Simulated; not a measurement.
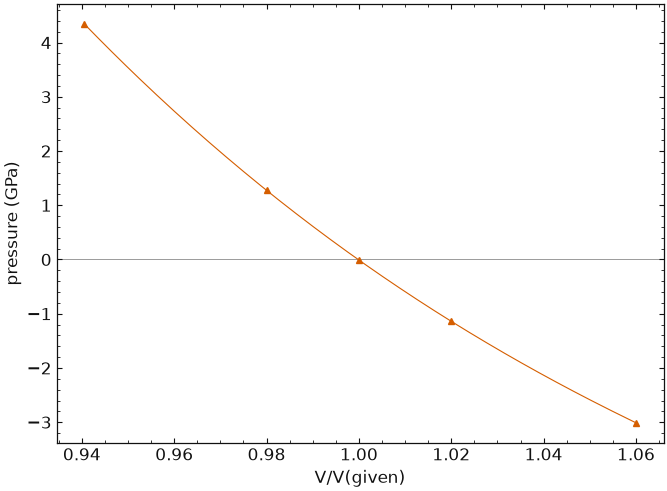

The picture above shows the pressure against V/V(given).

How it was computed, with an electronic-structure code: periodic Kohn-Sham DFT of a crystal at fixed atoms, scaled to the stated factor times the given cell; pressure positive in compression, energy less spherical unpolarised free atoms. Level: PBE.

For which of these solids was it computed?
A. F, Pm-3m (No. 221), 10.6 Å³/atom
B. WN, Fm-3m (No. 225), 8.8 Å³/atom
C. ScS, Fm-3m (No. 225), 17.2 Å³/atom

A, F: pressure from −3.011 GPa to 4.345 GPa. The others give: ScS, pressure from −2.7 GPa to 11.0 GPa; WN, pressure from 49.2 GPa to 117.9 GPa.

For WN, limits of the calculation: cell far from its zero-pressure volume; no spin-orbit coupling on heavy atoms; the volumes run don't bracket the minimum of the energy, so any equilibrium value is extrapolated.

Time and hardware: 15 timed runs behind this took 1.1 to 16 s of wall time each (median 1.3 s), on one thread (processor not recorded). The program was a development build.
